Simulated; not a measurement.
**MnAl$_{12}$: density, localisation and related maps**

Input file:

```
crystal:
  lattice:
    - [-3.7110847293, 3.7110847293, 3.7110847293]
    - [3.7110847293, -3.7110847293, 3.7110847293]
    - [3.7110847293, 3.7110847293, -3.7110847293]
  atoms:
    - { symbol: Mn, position: [0.0, 0.0, 0.0], spin: 0.86 }
    - { symbol: Al, position: [0.3041831626, 0.1182677213, 0.8140845588] }
    - { symbol: Al, position: [0.6958168374, 0.8817322787, 0.1859154412] }
    - { symbol: Al, position: [0.6958168374, 0.5099013962, 0.8140845588] }
    - { symbol: Al, position: [0.3041831626, 0.4900986038, 0.1859154412] }
    - { symbol: Al, position: [0.1182677213, 0.8140845588, 0.3041831626] }
    - { symbol: Al, position: [0.8817322787, 0.1859154412, 0.6958168374] }
    - { symbol: Al, position: [0.5099013962, 0.8140845588, 0.6958168374] }
    - { symbol: Al, position: [0.4900986038, 0.1859154412, 0.3041831626] }
    - { symbol: Al, position: [0.8140845588, 0.3041831626, 0.1182677213] }
    - { symbol: Al, position: [0.1859154412, 0.6958168374, 0.8817322787] }
    - { symbol: Al, position: [0.8140845588, 0.6958168374, 0.5099013962] }
    - { symbol: Al, position: [0.1859154412, 0.3041831626, 0.4900986038] }
basis:
  ecutwfc: 500
kpoints:
  mp_grid: { grid: [8, 8, 8] }
  band_path:
    path:
      - [[0.0, 0.0, 0.0], [0.5, -0.5, 0.5], [0.0, 0.0, 0.5], [0.0, 0.0, 0.0], [0.25, 0.25, 0.25], [0.5, -0.5, 0.5]]
      - [[0.25, 0.25, 0.25], [0.0, 0.0, 0.5]]
    npoints: 10
hamiltonian:
  xc: r2scan
scf:
  occupations: { method: gaussian, width: 0.1 }
  n_extra_bands: 32
output:
  forces: true
  stress: true
  eigenvalues: true
  populations: true
  dos: { projected: true, de: 0.02, nscf_kmesh: { grid: [12, 12, 12] } }
  bader: false
  write_density: true
  write_potential: true
  elf: true
  volumetric_format: npy
magnetization:
  spin_polarized: true
checkpoint:
  read: start.run
  write: ck
  compress: false
  write_wavefunctions: false
  write_every: 100000
```

Command:

```sh
dft run input.yaml --threads 4 --pin off --max-ram 10240MiB --backend cpu --events-out ev --progress --plain --runs-dir out
```

Below, planes, directions and counts refer to the conventional cell (a = 7.42 Å, b = 7.42 Å, c = 7.42 Å, α = 90.00°, β = 90.00°, γ = 90.00°).

Space group Im-3; a cell that goes back to a database of computed crystals (as listed there, or changed since), not necessarily the ambient phase; spin-polarised.

All numbers below come from DFT r2SCAN, scalar-relativistic, plane waves, PAW.

The density is the valence pseudo-density of a PAW calculation; it isn't the true density close to the nuclei.

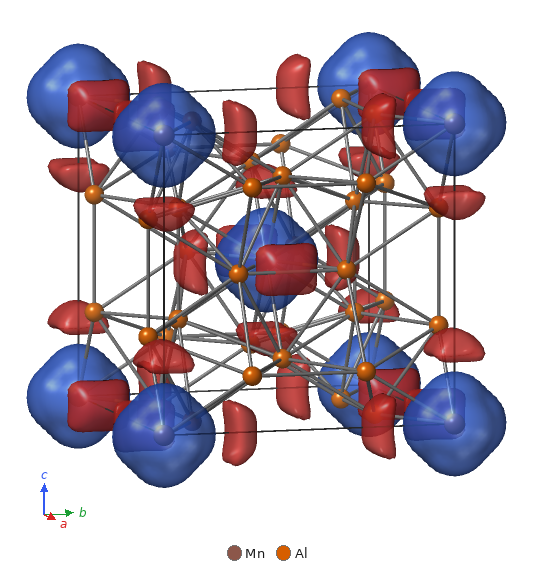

Figure 1. Isosurfaces of the spin density at +0.008 (blue) and −0.008 e/Å³ (red), seen slightly off an axis. Sticks mark near contacts.

Q: Describe the spin distribution.

A: The largest spin moments sit on Mn: +0.8 μB (×2) in one cell of 26 atoms: parallel main moments, as the calculation's own cell holds one site of this kind. The cell of the calculation (13 atoms) carries 0.3 μB of net spin moment.

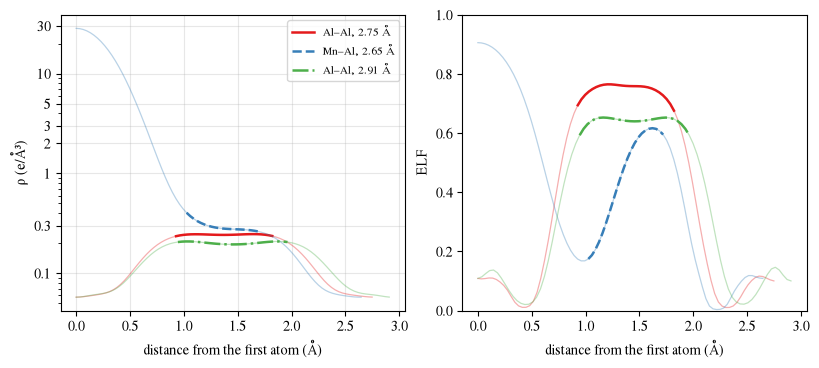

Figure 2. Valence pseudo-density and electron localisation function along straight lines between neighbouring atoms. Thin, pale parts lie inside the atomic spheres.

Q: What can be read from the curves?

A: Al–Al (2.75 Å): the density is about 0.24 e/Å³ at the midpoint; the ELF peaks at about 0.75 between the atoms.
Mn–Al (2.65 Å): ρ is about 0.28 e/Å³ halfway; the ELF is about 0.45 at the midpoint.
Al–Al (2.91 Å): the density is about 0.19 e/Å³ at the midpoint; the ELF peaks at about 0.65 between the atoms.

Q: Does the calculation make it a metal, or give it a gap?

A: It is gapless in this calculation (a metal or semimetal).

Cost: the run behind this (13 atoms in its input, 2 SCF iterations) needed 49 s of wall time on 4 threads of virtual AMD Turin (Zen 5), with a peak memory of 1.9 GiB. The host was shared, and the program was a development build.
